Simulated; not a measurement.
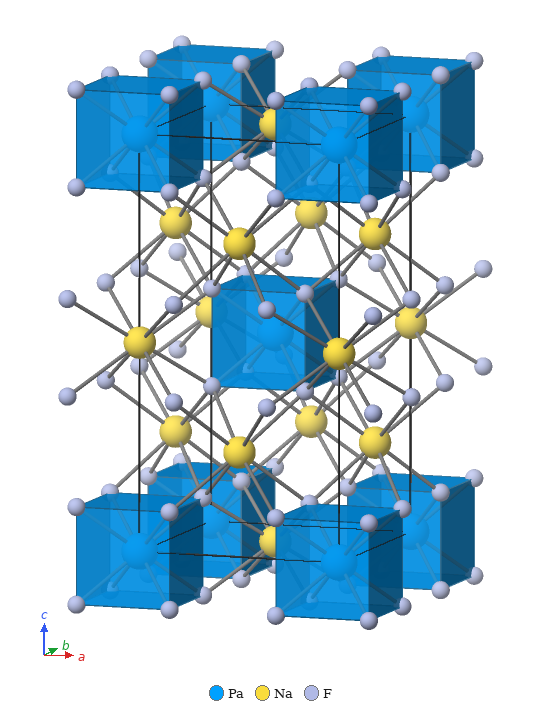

View slightly off an axis, drawn as a polyhedral model. The lines enclose the conventional unit cell; boundary atoms appear with their images. Some neighbours outside the box are added. Cell: a = 5.52 Å, b = 5.52 Å, c = 11.00 Å, α = 90.00°, β = 90.00°, γ = 90.00°.

Provenance: a measured structure from the Crystallography Open Database, scaled to 104.2 % of the listed volume; not relaxed. A calculation with the program used it as input.

Q: Characterise what is shown.

A: The compound is Na$_{3}$PaF$_{8}$. The symmetry is that of I4/mmm (No. 139), on a body-centred tetragonal lattice. There are 24 atoms in the cell: 6 Na, 2 Pa, 16 F. The polyhedra are PaF8 cubes; they share no atoms with one another. Pa sits among eight F in a cubic arrangement at about 2.2 Å. Each Na atom is coordinated by eight F in a distorted cubic arrangement at about 2.4 Å. The neighbours of F are three Na and one Pa in a distorted tetrahedral arrangement (about 2.4 Å to Na, 2.2 Å to Pa). With all bonds counted the structure is a three-dimensional framework. Leaving out the bonds to Na, what remains is separate PaF8 groups.

Computed with DFT, PAW plane waves, r2SCAN. Settings: 500 eV cutoff, k-points about 0.25 Å⁻¹ apart, Fermi-Dirac smearing of 0.1 eV, no spin polarisation.

Q: How large a gap does the method give, if there is one?

A: An insulator at this level, with a gap of 4.73 eV on the k-mesh.

Q: Predict the Bader charges.

A: Na +0.92 e; Pa +3.28 e; F -0.76 e.

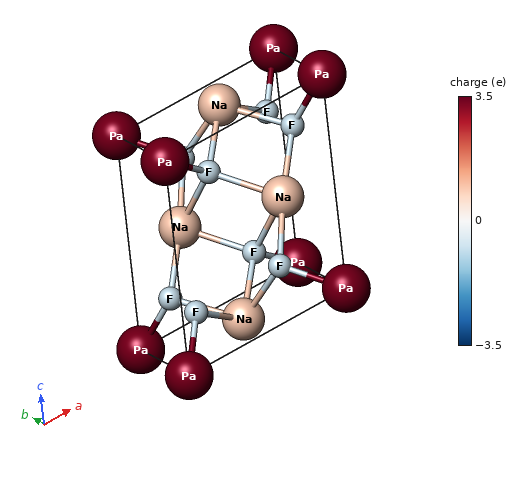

The atoms coloured by those charges. The run's cell of 12 atoms is drawn, so axes and origin can differ from the first picture.

Q: Are forces and stress small enough to call this relaxed?

A: No. The largest force is 0.25 eV/Å, on F. The pressure is -3.3 GPa, so the cell would contract.

Run time: the run behind this (12 atoms in its input) took 94 s on one thread (processor not recorded). The program was a development build.
